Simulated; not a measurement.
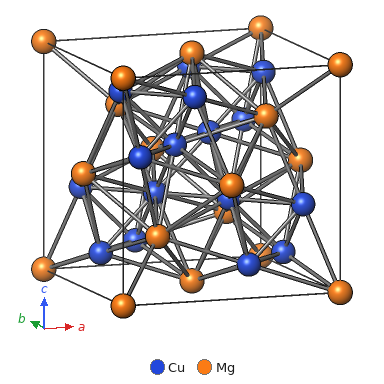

System: MgCu₂, space group Fd-3m (No. 227). The picture shows the conventional cell.

Starting cell:
```yaml
crystal:
  lattice:
    - [0.00000, 3.51050, 3.51050]
    - [3.51050, 0.00000, 3.51050]
    - [3.51050, 3.51050, 0.00000]
  atoms:
    - { symbol: Cu, position: [0.12500, 0.62500, 0.12500] }
    - { symbol: Cu, position: [0.12500, 0.12500, 0.62500] }
    - { symbol: Cu, position: [0.62500, 0.12500, 0.12500] }
    - { symbol: Cu, position: [0.12500, 0.12500, 0.12500] }
    - { symbol: Mg, position: [0.75000, 0.75000, 0.75000] }
    - { symbol: Mg, position: [0.50000, 0.50000, 0.50000] }
```

Calculation: plane-wave DFT, no spin polarisation; energies at scaled volumes of the given cell, shape and fractions fixed, counted from the fit's minimum, third-order Birch-Murnaghan fit. Level: PBE.

k mesh 7×7×7; occupations Fermi–Dirac; smearing width 0.05 eV; potentials built-in PAW; wave cutoff 420 eV; density cutoff 1680 eV.

Describe the result: the energy and pressure against volume. The volume takes the values 13.56, 13.84, 14.13, 14.42, 14.71, 15.00, 15.29 Å³/atom.

A third-order Birch–Murnaghan fit gives V0 = 14.58 Å³/atom, B0 = 92.1 GPa and B′ = 4.6. The energy is 23.91 meV/atom at volume 13.56 Å³/atom and 8.90 meV/atom at 15.29 Å³/atom; the lowest computed point is at volume 14.71 Å³/atom (0.31 meV/atom), in a single well. The pressure falls from 7.98 GPa at volume 13.56 Å³/atom to −3.89 GPa at 15.29 Å³/atom, and changes sign near 14.59 Å³/atom.

| volume (Å³/atom) | energy (meV/atom) | pressure (GPa) |
| --- | --- | --- |
| 13.56 | 23.91 | 7.98 |
| 13.84 | 11.90 | 5.41 |
| 14.13 | 4.27 | 3.12 |
| 14.42 | 0.53 | 1.06 |
| 14.71 | 0.31 | −0.77 |
| 15.00 | 3.20 | −2.42 |
| 15.29 | 8.90 | −3.89 |

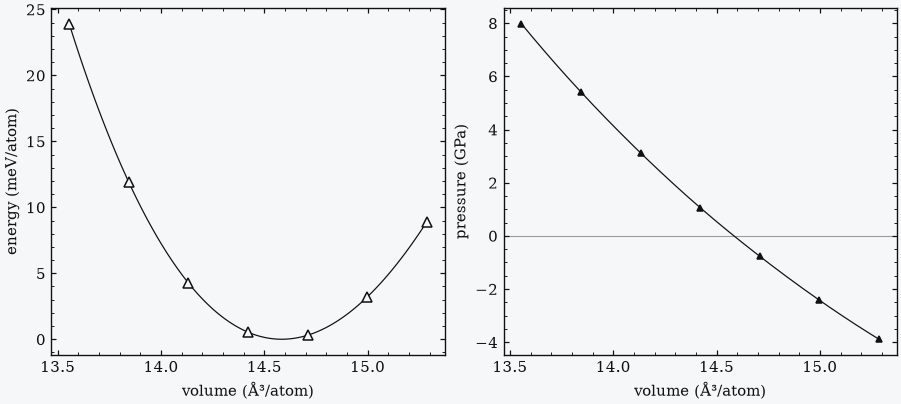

Cost: the PBE equation of state behind this (6 atoms in its input) needed 25 s of wall time on 2 threads of Arm Neoverse V1. The host was shared with other jobs. The program was a development build.
